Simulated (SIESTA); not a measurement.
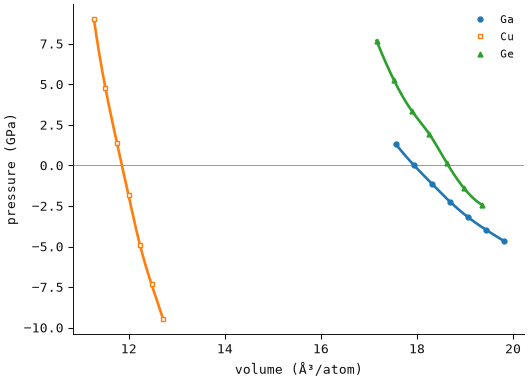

The picture above shows the pressure against volume, with one curve for each element, for Cu, Ga and Ge (all in space group Cmcm (No. 63)).

Calculation (SIESTA 5.4.2): DFT in numerical atomic orbitals with pseudopotentials, no spin polarisation; energies at scaled volumes of the given cell, shape and fractions fixed, counted from the fit's minimum, third-order Birch-Murnaghan fit. Level: PBEsol.

occupations Fermi–Dirac; smearing width 0.05 eV; potentials PseudoDojo 0.4 standard, converted to PSML, two zetas on semicore shells.

Settings that differ: Ga: k mesh 10×10×8; Cu: k mesh 11×11×11; Ge: k mesh 10×10×6.

**Order the curves by fitted equilibrium volume, smallest first.**

Cu 11.847, Ga 17.936, Ge 18.657 Å³/atom.

**Order the curves by fitted bulk modulus, smallest first.**

Ga 60.0, Ge 77.1, Cu 160.2 GPa.

Keep in mind: mulliken charges mean little with such far-reaching orbitals; short basis over semicore shells (Cu); the atomic fractions, and in a volume scan the shape, are frozen while scaling, which makes layered, chain and framework solids too stiff.

Wall time of the runs with 2 atoms in the input, where recorded: PBEsol single point (6 runs), 5 to 5.7 min each; PBEsol equation of state (3 runs), 8.6 to 38 min each. They ran on one thread of Arm Neoverse V1 or Arm Neoverse V2. This isn't a like-for-like benchmark. The hosts were shared with other jobs, which can slow a run.
